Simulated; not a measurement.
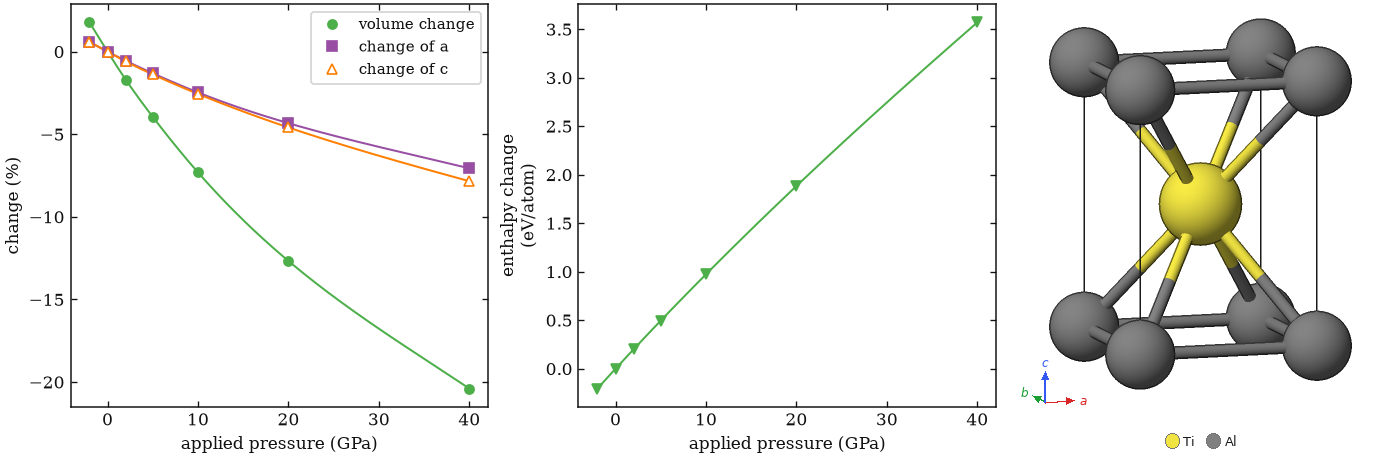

The figure shows the volume change, change of a, change of c and enthalpy change against applied pressure for TiAl, space group P4/mmm (No. 123). The conventional cell is drawn beside the plot.

Cell as given: a = 2.822 Å, b = 2.822 Å, c = 4.078 Å, α = 90.00°, β = 90.00°, γ = 90.00°; 2 atoms.

Computed with an electronic-structure code: volume, enthalpy and cell of a crystal along a series of hydrostatic pressures at zero temperature, keeping its symmetry; changes are against the given cell; the k mesh follows the cell and the gap; plane waves with PAW datasets, Γ-centred k mesh; energies extrapolated to zero smearing. Level: PBE, no spin polarisation.

- wave cutoff: 420 eV
- occupations: Gaussian
- k mesh at zero pressure: 14×14×10
- smearing width at zero pressure: 0.1 eV

The change of b equals the change of a.

> What does the volume change do across the range?

It falls from 1.77 % at applied pressure −2 GPa to −20.39 % at 40 GPa.

> Read off the course of the change of a.

It falls from 0.59 % at applied pressure −2 GPa to −7.06 % at 40 GPa.

> How does the change of c vary with applied pressure?

It falls from 0.58 % at applied pressure −2 GPa to −7.84 % at 40 GPa.

> What does the enthalpy change do across the range?

It rises from −0.20 eV/atom at applied pressure −2 GPa to 3.57 eV/atom at 40 GPa.

Run times: 7 timed runs behind this (inputs of 2 atoms) needed 11 to 34 s of wall time each (median 16 s), on one thread of Intel Xeon 6975P-C (Granite Rapids) or Intel Xeon at 2.7 GHz. Among them: PBE cell relaxation, 11 s. Launch command: `dft run input.yaml --threads 1 --pin off --max-ram 2560MiB --backend cpu --events-out ev --progress --plain --runs-dir out`. The hosts were shared with other jobs. The program was a development build.
